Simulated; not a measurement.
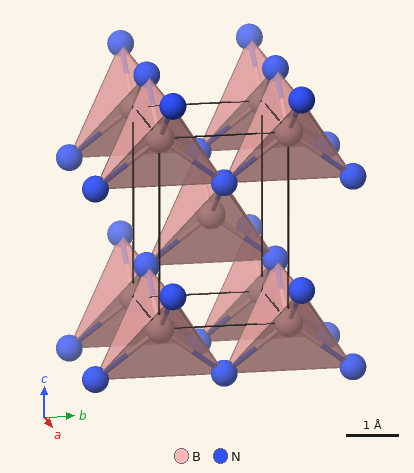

This polyhedral model is shown slightly off an axis. The lines enclose the conventional unit cell; boundary atoms appear with their images. Some neighbours outside the box are added.

BN, space group I-4m2 (No. 119), a = 2.552 Å, b = 2.552 Å, c = 3.816 Å, α = 90.00°, β = 90.00°, γ = 90.00°. The model was built from a structure as deposited in the Crystallography Open Database. The cell was then strained or its atoms displaced on purpose. A calculation with the program used it as input.

This one geometry was computed with an electronic-structure code (DFT, plane waves, PAW) at three levels of theory: PBE, r2SCAN and HSE06. It was relaxed with r2SCAN and then strained.

Question: Which level gives the highest pressure at this volume, and what does that say about its equilibrium volume?

Answer: Highest: PBE (-14.8 GPa), which points to the largest equilibrium volume. Lowest, with the smallest volume: HSE06 (-23.9 GPa). Levels within 0.5 GPa of each other can't be told apart.

Question: How does the band gap change with the level of theory?

Answer: PBE: a gap of 3.93 eV, indirect; r2SCAN: a gap of 4.44 eV, indirect; HSE06: a gap of 5.22 eV, indirect.

Question: Collect the results in a table.

Answer:
| level | cutoff (eV) | k-mesh of the run's cell | gap (eV) | pressure (GPa) |
| --- | --- | --- | --- | --- |
| PBE | 420 | 12×12×12 | 3.93 | -14.8 |
| r2SCAN | 500 | 12×12×12 | 4.44 | -19.7 |
| HSE06 | 420 | 8×8×8 | 5.22 | -23.9 |

Gaps are taken on the k-mesh or band path of each run.

Wall times with 2 atoms in the input: PBE single point, 0.72 s; r2SCAN single point, 1.3 s; HSE06 single point, 9.1 s. They ran on 4 threads of Arm Neoverse V2. Launch command: `dft run input.yaml --threads 4 --pin off --max-ram 5529MiB --backend cpu --events-out ev --progress --plain --runs-dir out`. Each time covers all that its run computed. The hosts were shared, and the program was a development build.
